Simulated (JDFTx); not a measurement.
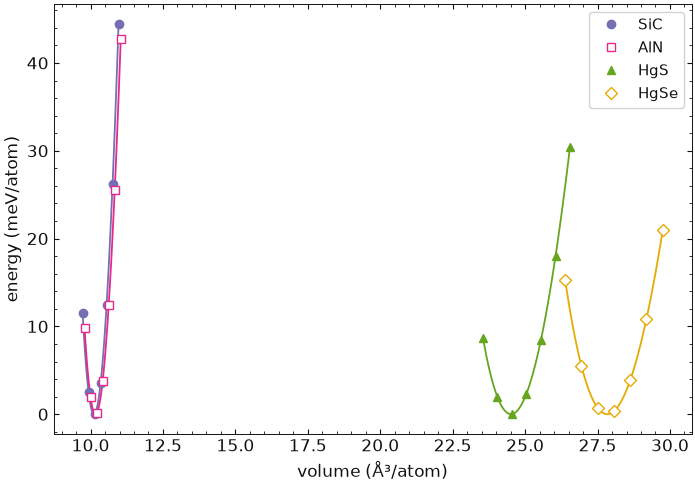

The picture above shows the energy against volume, with one curve for each compound, for AlN, HgS, HgSe and SiC (all in space group F-43m (No. 216)).

Method: plane-wave DFT, no spin polarisation; energies at scaled volumes of the given cell, shape and fractions fixed, counted from the fit's minimum, third-order Birch-Murnaghan fit (JDFTx 1.7.0 (patched build)). Level: LDA.

| setting | value |
| --- | --- |
| occupations | Fermi–Dirac |
| smearing width | 0.05 eV |
| potentials | PseudoDojo SR LDA 0.4.1 standard |

Settings that differ: SiC: density cutoff 8930 eV, wave cutoff 1120 eV, k mesh 10×10×10; AlN: density cutoff 9140 eV, wave cutoff 1140 eV, k mesh 10×10×10; HgS: density cutoff 6530 eV, wave cutoff 816 eV, k mesh 8×8×8; HgSe: density cutoff 9360 eV, wave cutoff 1170 eV, k mesh 8×8×8.

The numbers behind the figure:

SiC:
| volume (Å³/atom) | energy (meV/atom) |
| --- | --- |
| 9.73 | 11.58 |
| 9.93 | 2.51 |
| 10.14 | 0.03 |
| 10.35 | 3.53 |
| 10.55 | 12.43 |
| 10.76 | 26.24 |
| 10.97 | 44.48 |

AlN:
| volume (Å³/atom) | energy (meV/atom) |
| --- | --- |
| 9.79 | 9.84 |
| 10.00 | 1.93 |
| 10.21 | 0.09 |
| 10.42 | 3.76 |
| 10.63 | 12.40 |
| 10.83 | 25.55 |
| 11.04 | 42.77 |

HgS:
| volume (Å³/atom) | energy (meV/atom) |
| --- | --- |
| 23.54 | 8.71 |
| 24.05 | 1.95 |
| 24.55 | 0.01 |
| 25.05 | 2.35 |
| 25.55 | 8.48 |
| 26.05 | 17.99 |
| 26.55 | 30.47 |

HgSe:
| volume (Å³/atom) | energy (meV/atom) |
| --- | --- |
| 26.38 | 15.27 |
| 26.94 | 5.51 |
| 27.51 | 0.72 |
| 28.07 | 0.35 |
| 28.63 | 3.88 |
| 29.19 | 10.88 |
| 29.75 | 20.94 |

Limits of the calculation: spin-orbit coupling left out, heavy elements (HgS, HgSe).
